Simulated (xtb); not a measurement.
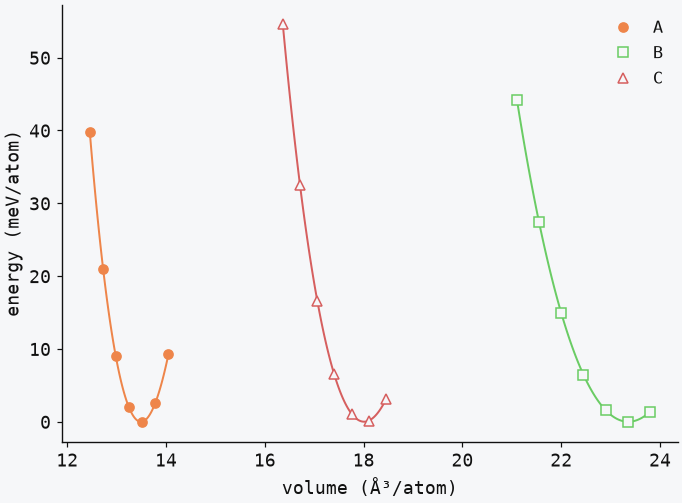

The picture above shows the energy against volume, with one curve for each compound, for FeS₂, RuSe₂ and Sb₂Pd (all in space group Pa-3 (No. 205)). The labels are replaced by letters.

Computed with xtb 6.7.1: interatomic potential or force field; energies at scaled volumes of the given cell, shape and fractions fixed, counted from the fit's minimum, third-order Birch-Murnaghan fit.

- method: GFN-FF
- potentials: GFN FF

### Which letter stands for which compound?

A: FeS2; B: Sb2Pd; C: RuSe2.

Limits of the calculation: periodic GFN-FF energy per atom depends on the supercell; shape and atomic fractions are frozen while scaling, which makes layered, chain and framework solids too stiff.

Time and hardware: 3 timed runs behind this needed 0.44 to 0.56 s of wall time each, on one thread of various Arm Neoverse and Intel Xeon processors. Launch command: `xtb POSCAR --gfnff --grad`. The hosts were shared with other jobs, which can slow a run.
